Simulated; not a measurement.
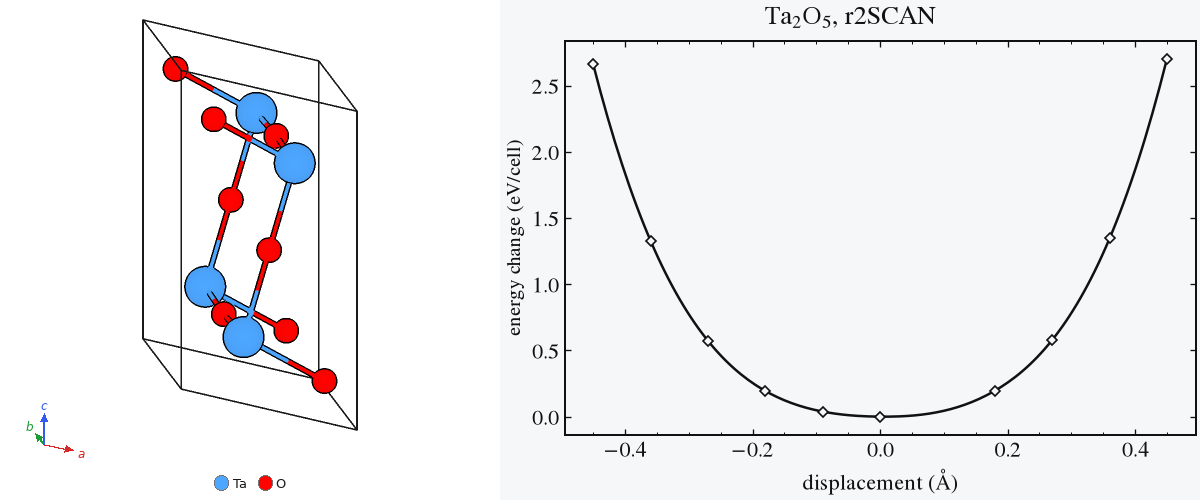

The plot gives the computed energy change against displacement for Ta₂O₅, space group Cmmm (No. 65). The cell is drawn beside the plot.

Structure:
```xyz
7
Lattice="3.8378 0.0000 -0.0303 0.0000 3.8579 0.0000 -1.8688 0.0000 6.5322" Properties=species:S:1:pos:R:3 pbc="T T T"
Ta    0.9989    0.0000    5.1501
Ta    0.9701    0.0000    1.3517
O     0.9989    1.9290    5.1988
O     0.9701    1.9290    1.3030
O    -0.9161    0.0000    5.6788
O     2.8850    0.0000    0.8230
O     0.9845    0.0000    3.2509
```

Calculation: one atom of a crystal moved along a line, all else fixed, by plane-wave density functional theory with PAW datasets, free energies less that of the undisturbed cell, pressure positive in compression; scalar-relativistic. Level: r2SCAN, no spin polarisation.

wave cutoff 500 eV; k mesh 6×6×4; occupations Gaussian; smearing width 0.05 eV; k shift (0, 0, 0) (mesh steps); start relaxed; moved atom 1; direction (1, 0, 0) (Cartesian unit vector).

From this curve and the settings, what does the calculation give for the force along the direction (sum over moved atoms), pressure and gap on the k mesh at the same points?

The force along the direction (sum over moved atoms) falls from 18.9 eV/Å at displacement −0.45 Å to −19.3 eV/Å at 0.45 Å, and changes sign near 0.00 Å. The pressure goes from 13.4 GPa at displacement −0.45 Å to 13.6 GPa at 0.45 Å, not monotonically, with a low of 0.0 GPa at 0.00 Å. The gap on the k mesh stays open and runs from 2.797 eV at displacement −0.45 Å to 2.792 eV at 0.45 Å, with its largest value, 2.880 eV, at 0.27 Å, with its least value, 2.685 eV, at 0.00 Å.

```json
{"displacement (Å)": "-0.45", "force along the direction (sum over moved atoms) (eV/Å)": "18.9", "pressure (GPa)": "13.4", "gap on the k mesh (eV)": "2.797"}
{"displacement (Å)": "-0.36", "force along the direction (sum over moved atoms) (eV/Å)": "11.2", "pressure (GPa)": "7.7", "gap on the k mesh (eV)": "2.853"}
{"displacement (Å)": "-0.27", "force along the direction (sum over moved atoms) (eV/Å)": "6.0", "pressure (GPa)": "3.9", "gap on the k mesh (eV)": "2.878"}
{"displacement (Å)": "-0.18", "force along the direction (sum over moved atoms) (eV/Å)": "2.7", "pressure (GPa)": "1.6", "gap on the k mesh (eV)": "2.869"}
{"displacement (Å)": "-0.09", "force along the direction (sum over moved atoms) (eV/Å)": "0.9", "pressure (GPa)": "0.4", "gap on the k mesh (eV)": "2.778"}
{"displacement (Å)": "0.00", "force along the direction (sum over moved atoms) (eV/Å)": "0.0", "pressure (GPa)": "0.0", "gap on the k mesh (eV)": "2.685"}
{"displacement (Å)": "0.18", "force along the direction (sum over moved atoms) (eV/Å)": "-2.8", "pressure (GPa)": "1.6", "gap on the k mesh (eV)": "2.871"}
{"displacement (Å)": "0.27", "force along the direction (sum over moved atoms) (eV/Å)": "-6.1", "pressure (GPa)": "3.9", "gap on the k mesh (eV)": "2.880"}
{"displacement (Å)": "0.36", "force along the direction (sum over moved atoms) (eV/Å)": "-11.4", "pressure (GPa)": "7.8", "gap on the k mesh (eV)": "2.854"}
{"displacement (Å)": "0.45", "force along the direction (sum over moved atoms) (eV/Å)": "-19.3", "pressure (GPa)": "13.6", "gap on the k mesh (eV)": "2.792"}
```

Note: atoms far too close at some points of the scan.

Time and hardware: 10 of the runs behind this (r2SCAN single point; inputs of 7 atoms) took 9.2 to 33 s of wall time each (median 22 s), on 2 threads of Intel Xeon 6975P-C (Granite Rapids) or Intel Xeon Platinum 8259CL (Skylake/Cascade Lake). Launch command: `dft run input.yaml --threads 2 --pin off --max-ram 5120MiB --backend cpu --events-out ev --progress --plain --runs-dir out`. The hosts were shared, so the times are rough. The program was a development build.
